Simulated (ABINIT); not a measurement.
**Positron calculation, with input and output: ScGa3 (part 2 of 2)**

Continued. System: ScGa3 (Pm-3m, 4 atoms in the cell). Method: Kohn-Sham DFT of a periodic cell, PBEsol, JTH PAW PBE v2.0, no spin polarisation (ABINIT 10.8.3); cutoff 353.75 eV, 5×5×5 k-mesh, Gaussian smearing of 0.1 eV. The structure derives from an entry of the Crystallography Open Database.

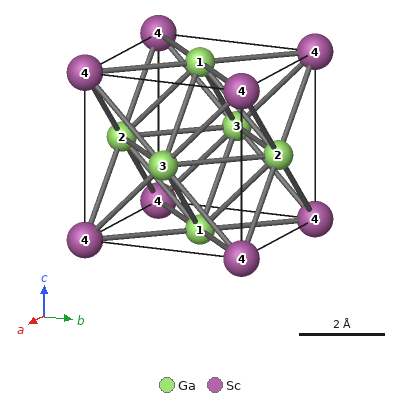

*The structure (ball-and-stick view of the cell of the calculation, seen at an oblique angle; atoms are numbered from 1 in the order of the input). An atom can appear more than once, as a periodic image.*

**The program's output, continued**
```
 cartesian forces (eV/Angstrom) at end:
    1     -0.00000000000000    -0.00000000000000    -0.00000000000000
    2     -0.00000000000000    -0.00000000000000    -0.00000000000000
    3     -0.00000000000000    -0.00000000000000    -0.00000000000000
    4     -0.00000000000000    -0.00000000000000    -0.00000000000000
 frms,max,avg= 0.0000000E+00 0.0000000E+00   0.000E+00  0.000E+00  0.000E+00 e/A
 length scales=  7.738428485592  7.738428485592  7.738428485592 bohr
              =  4.095000000000  4.095000000000  4.095000000000 angstroms
 Fermi (or HOMO) energy (hartree) =   0.27156   Average Vxc (hartree)=  -0.38810
 Eigenvalues (hartree) for nkpt=  10  k points:
 kpt#   1, nband= 30, wtk=  0.00800, kpt=  0.0000  0.0000  0.0000 (reduced coord)
  -1.53399   -0.75359   -0.75359   -0.75359   -0.28158   -0.28078   -0.28078   -0.28078
  -0.27624   -0.27624   -0.27125   -0.27125   -0.27125   -0.26857   -0.26857   -0.26469
  -0.26396   -0.26396   -0.26396   -0.13012    0.15511    0.15511    0.20015    0.20015
   0.20015    0.33497    0.33497    0.33497    0.38328    0.39992
      occupation numbers for kpt#   1
   2.00000    2.00000    2.00000    2.00000    2.00000    2.00000    2.00000    2.00000
   2.00000    2.00000    2.00000    2.00000    2.00000    2.00000    2.00000    2.00000
   2.00000    2.00000    2.00000    2.00000    2.00000    2.00000    2.00000    2.00000
   2.00000    0.00000    0.00000    0.00000    0.00000    0.00000
 prteigrs : prtvol=0 or 1, do not print more k-points.

--- !EnergyTerms
iteration_state     : {dtset: 1, }
comment             : Components of total free energy in Hartree
kinetic             :  2.14147061465853E+01
hartree             :  7.09475154166038E+01
xc                  : -8.07756846251646E+00
Ewald energy        : -1.85586978642542E+02
psp_core            :  9.33741656088362E+00
local_psp           : -2.00045627878148E+02
PAW spherical_terms :  7.78125018557087E+00
internal            : -2.84229286673563E+02
'-kT*entropy'       : -2.83475954327168E-04
total_energy        : -2.84229570149517E+02
total_energy_eV     : -7.73428061586766E+03
...

--- !EnergyTermsDC
iteration_state     : {dtset: 1, }
comment             : '"Double-counting" decomposition of free energy'
band_energy         : -1.43451299682559E+01
Ewald energy        : -1.85586978642542E+02
psp_core            :  9.33741656088362E+00
xc_dc               : -6.88339502731088E+01
PAW spherical_terms : -2.48006506931792E+01
internal            : -2.84229293016202E+02
'-kT*entropy'       : -2.83475954327168E-04
total_energy_dc     : -2.84229576492156E+02
total_energy_dc_eV  : -7.73428078845967E+03
...

--- !EnergyTermsWithPAWCore
iteration_state     : {dtset: 1, }
comment             : 'Components of total free energy, including PAW core contributions'
Total energy        : -6.59115267905419E+03
Total energy DC     : -6.59115268539683E+03
Total energy (eV)   : -1.79354401355976E+05
Total energy DC (eV): -1.79354401528568E+05
...

 Cartesian components of stress tensor (hartree/bohr^3)
  sigma(1 1)=  1.19319121E-04  sigma(3 2)=  0.00000000E+00
  sigma(2 2)=  1.19319121E-04  sigma(3 1)=  0.00000000E+00
  sigma(3 3)=  1.19319121E-04  sigma(2 1)=  0.00000000E+00

-Cartesian components of stress tensor (GPa)         [Pressure= -3.5105E+00 GPa]
- sigma(1 1)=  3.51048974E+00  sigma(3 2)=  0.00000000E+00
- sigma(2 2)=  3.51048974E+00  sigma(3 1)=  0.00000000E+00
- sigma(3 3)=  3.51048974E+00  sigma(2 1)=  0.00000000E+00

================================================================================
== DATASET  2 ==================================================================

--- !DatasetInfo
iteration_state: {dtset: 2, }
dimensions: {natom: 4, nkpt: 1, mband: 1, nsppol: 1, nspinor: 1, nspden: 1, mpw: 511, }
cutoff_energies: {ecut:  13.0, pawecutdg:  26.0, }
electrons: {nelect:   1.00000000E+00, charge:   0.00000000E+00, occopt:   2.00000000E+00, tsmear:   1.00000000E-02, }
meta: {optdriver: 0, ionmov: 0, optcell: 0, iscf: 17, paral_kgb: 0, }
...

 mkfilename : getden/=0, take file _DEN from output of DATASET   1.

 Real(R)+Recip(G) space primitive vectors, cartesian coordinates (Bohr,Bohr^-1):
 R(1)=  7.7384285  0.0000000  0.0000000  G(1)=  0.1292252  0.0000000  0.0000000
 R(2)=  0.0000000  7.7384285  0.0000000  G(2)=  0.0000000  0.1292252  0.0000000
 R(3)=  0.0000000  0.0000000  7.7384285  G(3)=  0.0000000  0.0000000  0.1292252
 Unit cell volume ucvol=  4.6340244E+02 bohr^3
 Angles (23,13,12)=  9.00000000E+01  9.00000000E+01  9.00000000E+01 degrees

 Coarse grid specifications (used for wave-functions):

 getcut: wavevector=  0.0000  0.0000  0.0000  ngfft=  27  27  27
         ecut(hartree)=     13.000   => boxcut(ratio)=   2.07006

 Fine grid specifications (used for densities):

 getcut: wavevector=  0.0000  0.0000  0.0000  ngfft=  36  36  36
         ecut(hartree)=     26.000   => boxcut(ratio)=   2.02674

--- Pseudopotential description ------------------------------------------------
- pspini: atom type   1  psp file is ./Ga.GGA_PBE-JTH.xml
 Pseudopotential format is: paw10
 basis_size (lnmax)=  6 (lmn_size= 18), orbitals=   0   0   1   1   2   2
 Spheres core radius: rc_sph= 2.10359248
 Shapefunction is BESSEL type: shapef(r,l)=aa(1,l)*jl(q(1,l)*r)+aa(2,l)*jl(q(2,l)*r)
 Radius for shape functions =  1.80829011
 Compensation charge density is not taken into account in XC energy/potential

- pspini: atom type   2  psp file is ./Sc.GGA_PBE-JTH.xml
 Pseudopotential format is: paw10
 basis_size (lnmax)=  6 (lmn_size= 18), orbitals=   0   0   1   1   2   2
 Spheres core radius: rc_sph= 2.41050872
 Shapefunction is BESSEL type: shapef(r,l)=aa(1,l)*jl(q(1,l)*r)+aa(2,l)*jl(q(2,l)*r)
 Radius for shape functions =  2.10063212
 Compensation charge density is not taken into account in XC energy/potential

--------------------------------------------------------------------------------

================================================================================

--- !BeginCycle
iteration_state: {dtset: 2, }
solver: {iscf: 17, nstep: 80, nline: 10, wfoptalg: 10, }
tolerances: {toldfe: 1.00E-07, }
...

     iter   Etot(hartree)      deltaE(h)  residm     nres2
 ETOT  1  -284.47557519710    -2.845E+02 4.322E+00 1.709E-01
 ETOT  2  -284.60097766217    -1.254E-01 8.862E-04 2.192E-02
 ETOT  3  -284.60105122960    -7.357E-05 2.706E-07 7.235E-03
 ETOT  4  -284.60105445312    -3.224E-06 2.014E-10 2.706E-04
 ETOT  5  -284.60105331703     1.136E-06 1.635E-13 2.780E-05
 ETOT  6  -284.60105341285    -9.583E-08 1.549E-17 7.757E-06
 ETOT  7  -284.60105362911    -2.163E-07 2.199E-17 1.817E-07
 ETOT  8  -284.60105353266     9.645E-08 1.042E-16 3.219E-09
 ETOT  9  -284.60105355615    -2.349E-08 1.577E-17 8.080E-11

 At SCF step    9, etot is converged :
  for the second time, diff in etot=  2.349E-08 < toldfe=  1.000E-07

--- !ResultsGS
iteration_state: {dtset: 2, }
comment   : Summary of ground state results
lattice_vectors:
- [  7.7384285,   0.0000000,   0.0000000, ]
- [  0.0000000,   7.7384285,   0.0000000, ]
- [  0.0000000,   0.0000000,   7.7384285, ]
lattice_lengths: [   7.73843,    7.73843,    7.73843, ]
lattice_angles: [ 90.000,  90.000,  90.000, ] # degrees, (23, 13, 12)
lattice_volume:   4.6340244E+02
convergence: {deltae: -2.349E-08, res2:  8.080E-11, residm:  1.577E-17, diffor:  0.000E+00, }
etotal    :  -2.84601054E+02
entropy   :   0.00000000E+00
fermie    :  -3.71465960E-01
cartesian_stress_tensor: null
pressure_GPa: null
xred      :
- [  5.0000E-01,   5.0000E-01,   0.0000E+00, Ga]
- [  5.0000E-01,   0.0000E+00,   5.0000E-01, Ga]
- [  0.0000E+00,   5.0000E-01,   5.0000E-01, Ga]
- [  0.0000E+00,   0.0000E+00,   0.0000E+00, Sc]
cartesian_forces: null
force_length_stats: {min: null, max: null, mean: null, }
...

 Integrated electronic density in atomic spheres:
 ------------------------------------------------
 Atom  Sphere_radius  Integrated_density
    1        2.10359          0.02670677
    2        2.10359          0.02670677
    3        2.10359          0.02670677
    4        2.41051          0.08264093

--------------------------------------------------------------------------------
 Results for electron-positron annihilation:

 # Zero-positron density limit of Arponen and Pajanne fitted by Sterne & Kaiser
   + GGA corrections
   Ref.: P.A. Sterne and J.H. Kaiser, Phys. Rev. B 43, 13892 (1991)
         B. Barbiellini, M.J. Puska, T. Torsti and R.M. Nieminen, Phys. Rev. B 51, 7341 (1995)
 # Enhancement factor of Sterne & Kaiser
   Ref.: P.A. Sterne and J.H. Kaiser, Phys. Rev. B 43, 13892 (1991)

 Positron lifetime                         (ps)   =  1.60926207E+02
 Positron lifetime with IPM for core elec. (ps)   =  1.61918239E+02
 Annihilation rate                         (ns-1) =  6.21402826E+00
 Annihilation rate with IPM for core elec. (ns-1) =  6.17595649E+00

 Annihilation rate core/valence decomposition:
   Core    contribution to ann.rate          (ns-1) =  3.91479197E-01
   Valence contribution to ann.rate          (ns-1) =  5.82254906E+00
   Core    contribution to ann.rate with IPM (ns-1) =  3.44223313E-01
   Valence contribution to ann.rate with IPM (ns-1) =  5.83173318E+00

 Annihilation rate PAW decomposition:
   Plane-wave contribution to ann.rate          (ns-1) =  5.80227578E+00
   Plane-wave valence contribution to ann.rate  (ns-1) =  5.77223761E+00
   On-site core contribution to ann.rate        (ns-1) =  3.61441028E-01
   On-site valence contribution to ann.rate     (ns-1) =  5.03114539E-02
   Plane-wave contribution to ann.rate with IPM (ns-1) =  5.78730853E+00
   Plane-wave core contrb. to ann.rate with IPM (ns-1) =  1.03317811E-02

      (*) IPM=Independent particle Model

================================================================================

 ----iterations are completed or convergence reached----

 Mean square residual over all n,k,spin=   15.773E-18; max=  15.773E-18
 reduced coordinates (array xred) for    4 atoms
       0.500000000000      0.500000000000      0.000000000000
       0.500000000000      0.000000000000      0.500000000000
       0.000000000000      0.500000000000      0.500000000000
       0.000000000000      0.000000000000      0.000000000000
 rms dE/dt=  0.0000E+00; max dE/dt=  0.0000E+00; dE/dt below (all hartree)
    1       0.000000000000      0.000000000000      0.000000000000
    2       0.000000000000      0.000000000000      0.000000000000
    3       0.000000000000      0.000000000000      0.000000000000
    4       0.000000000000      0.000000000000      0.000000000000

 cartesian coordinates (angstrom) at end:
    1      2.04750000000000     2.04750000000000     0.00000000000000
    2      2.04750000000000     0.00000000000000     2.04750000000000
    3      0.00000000000000     2.04750000000000     2.04750000000000
    4      0.00000000000000     0.00000000000000     0.00000000000000
 length scales=  7.738428485592  7.738428485592  7.738428485592 bohr
              =  4.095000000000  4.095000000000  4.095000000000 angstroms
 Fermi (or HOMO) energy (hartree) =  -0.37147   Average Vxc (hartree)=  -0.31889
 Eigenvalues (hartree) for nkpt=   1  k points:
 kpt#   1, nband=  1, wtk=  1.00000, kpt=  0.0000  0.0000  0.0000 (reduced coord)
  -0.37147

--- !EnergyTerms
iteration_state     : {dtset: 2, }
comment             : Components of total free energy in Hartree
kinetic             :  1.90041945828306E-01
local_psp           : -7.65122548203116E-01
PAW spherical_terms : -5.12600414098563E-02
positronic          : -6.26340643784636E-01
electronic          : -2.84229576492156E+02
electron_positron_interaction:  2.54852445067434E-01
total_energy        : -2.84601064690873E+02
total_energy_eV     : -7.74438949732078E+03
...

--- !EnergyTermsDC
iteration_state     : {dtset: 2, }
comment             : '"Double-counting" decomposition of free energy'
band_energy         : -3.71465960497879E-01
PAW spherical_terms :  0.00000000000000E+00
electron_positron_dc: -2.54863548567367E-01
positronic          : -6.26329509065250E-01
electronic          : -2.84229576492156E+02
electron_positron_interaction:  2.54852445067434E-01
total_energy_dc     : -2.84601053556154E+02
total_energy_dc_eV  : -7.74438919432963E+03
...

== END DATASET(S) ==============================================================
================================================================================

 -outvars: echo values of variables after computation  --------
            acell      7.7384284856E+00  7.7384284856E+00  7.7384284856E+00 Bohr
           etotal1    -2.8422957649E+02
           etotal2    -2.8460105356E+02
            fcart1    -0.0000000000E+00 -0.0000000000E+00 -0.0000000000E+00
                      -0.0000000000E+00 -0.0000000000E+00 -0.0000000000E+00
                      -0.0000000000E+00 -0.0000000000E+00 -0.0000000000E+00
                      -0.0000000000E+00 -0.0000000000E+00 -0.0000000000E+00
            fcart2     9.9999999999E+99  9.9999999999E+99  9.9999999999E+99
                       9.9999999999E+99  9.9999999999E+99  9.9999999999E+99
                       9.9999999999E+99  9.9999999999E+99  9.9999999999E+99
                       9.9999999999E+99  9.9999999999E+99  9.9999999999E+99
           strten1     1.1931912103E-04  1.1931912103E-04  1.1931912103E-04
                       0.0000000000E+00  0.0000000000E+00  0.0000000000E+00
           strten2     9.9999999999E+99  9.9999999999E+99  9.9999999999E+99
                       9.9999999999E+99  9.9999999999E+99  9.9999999999E+99
           xangst      2.0475000000E+00  2.0475000000E+00  0.0000000000E+00
                       2.0475000000E+00  0.0000000000E+00  2.0475000000E+00
                       0.0000000000E+00  2.0475000000E+00  2.0475000000E+00
                       0.0000000000E+00  0.0000000000E+00  0.0000000000E+00
             xred      5.0000000000E-01  5.0000000000E-01  0.0000000000E+00
                       5.0000000000E-01  0.0000000000E+00  5.0000000000E-01
                       0.0000000000E+00  5.0000000000E-01  5.0000000000E-01
                       0.0000000000E+00  0.0000000000E+00  0.0000000000E+00
 Calculation completed.
```

This output came from the following input.

**Input**
```
# Datasets
ndtset 2

# Pseudopotentials
pp_dirpath "./"
pseudos "Ga.GGA_PBE-JTH.xml, Sc.GGA_PBE-JTH.xml"

# Structure
acell 4.095 4.095 4.095 Angstrom
rprim
     1.0000000000     0.0000000000     0.0000000000
     0.0000000000     1.0000000000     0.0000000000
     0.0000000000     0.0000000000     1.0000000000
ntypat 2
znucl 31 21
natom 4
typat 1 1 1 2
xred
            1/2            1/2            0.0
            1/2            0.0            1/2
            0.0            1/2            1/2
            0.0            0.0            0.0

# Plane-wave basis
ecut 13.0
pawecutdg 26.0

# Exchange and correlation
ixc -116133

# SCF cycle
nstep 80

# Output
iomode 3
prteig 0
prtebands 0
prtwf 0

# Dataset 1: electrons
kptopt1 1
ngkpt1 5 5 5
nshiftk1 1
shiftk1 0.0 0.0 0.0
nband1 30
occopt1 7
tsmear1 0.1 eV
tolvrs1 1.0e-10
prtden1 1

# Dataset 2: positron in the electrons' density
positron2 1
ixcpositron2 31
getden2 1
kptopt2 0
nkpt2 1
kpt2 0.0 0.0 0.0
nband2 1
occopt2 2
occ2 1.0
posocc2 1.0
toldfe2 1.0e-7
nline2 10
nnsclo2 2
optforces2 0
optstress2 0
prtden2 0
```

Run as:
```bash
abinit run.abi > log 2>&1
```

**Summary**

```json
{"quantity": "outcome", "value": "converged"}
{"quantity": "space group (tolerance 0.01 Å)", "value": "Pm-3m (221)"}
{"quantity": "electrons treated", "value": "50"}
{"quantity": "free energy", "value": "−7734.2808 eV"}
{"quantity": "positron lifetime (one of the program's estimates)", "value": "160.9 ps"}
{"quantity": "Fermi energy", "value": "7.390 eV"}
{"quantity": "gap on the k-point mesh", "value": "none (metallic)"}
{"quantity": "pressure", "value": "−3.51 GPa"}
{"quantity": "largest force (length of the vector)", "value": "under 0.001 eV/Å"}
{"quantity": "hardware", "value": "1 thread of Arm Neoverse V1, 24 GiB of memory available, shared host"}
{"quantity": "wall time", "value": "16 s"}
{"quantity": "peak memory", "value": "0.08 GiB"}
```

**Remarks**

Points of doubt noted for this run: PAW basis incomplete for positron.
